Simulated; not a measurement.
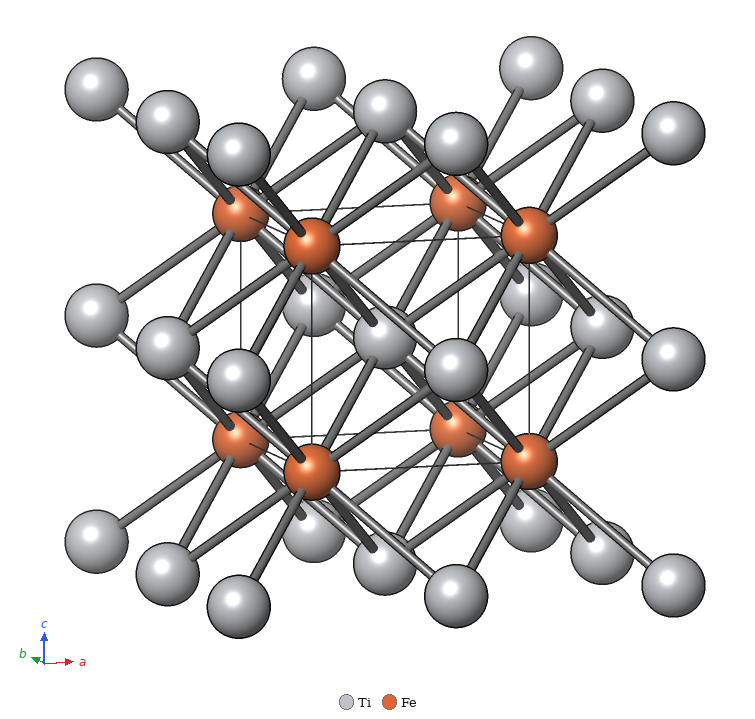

The structure above is drawn in ball-and-stick style and viewed slightly off an axis. The frame is the conventional unit cell; atoms at its boundary are shown with their periodic copies. Every bond is drawn to its end, so some atoms lie outside the box.

TiFe, caesium chloride (CsCl, B2) type, space group Pm-3m (No. 221), a = 2.954 Å, b = 2.954 Å, c = 2.954 Å, α = 90.00°, β = 90.00°, γ = 90.00°. The cell started as a structure as deposited in the Crystallography Open Database. The cell was then strained or its atoms displaced on purpose. The program was used for an electronic-structure calculation on it.

This one geometry was computed with an electronic-structure code (DFT, plane waves, PAW) at five levels of theory: PBE, LDA, r2SCAN, PBE with spin-orbit coupling and PBEsol.

**Which level gives the highest pressure at this volume, and what does that say about its equilibrium volume?**

Highest: PBE (0.0 GPa) and PBE with spin-orbit coupling (0.0 GPa), which points to the largest equilibrium volume. Lowest, with the smallest volume: LDA (-13.8 GPa). Levels within 0.5 GPa of each other can't be told apart.

**How does the band gap change with the level of theory?**

All levels give a metal.

**Collect the results in a table.**

| level | cutoff (eV) | k-mesh of the run's cell | gap (eV) | pressure (GPa) | absolute moment (μB/atom) |
| --- | --- | --- | --- | --- | --- |
| PBE | 420 | 12×12×12 | metal | 0.0 | 0.00 |
| LDA | 420 | 12×12×12 | metal | -13.8 | 0.00 |
| r2SCAN | 500 | 12×12×12 | metal | -3.4 | 0.00 |
| PBE with spin-orbit coupling | 420 | 12×12×12 | metal | 0.0 | 0.00 |
| PBEsol | 420 | 12×12×12 | metal | -7.5 | 0.00 |

Gaps are taken on the k-mesh or band path of each run.

Wall-clock times with 2 atoms in the input: LDA single point, 1.5 s; PBEsol single point, 1.7 s; PBE single point, 2.4 s; PBE single point with spin-orbit coupling, 37 s; r2SCAN single point, 85 s. They ran on 4 threads of Arm Neoverse V2. Launch command: `dft run input.yaml --threads 4 --pin off --max-ram 7168MiB --backend cpu --events-out ev --progress --plain --runs-dir out`. The times give a sense of scale, and aren't a controlled comparison. The hosts were shared with other jobs. The program was a development build.
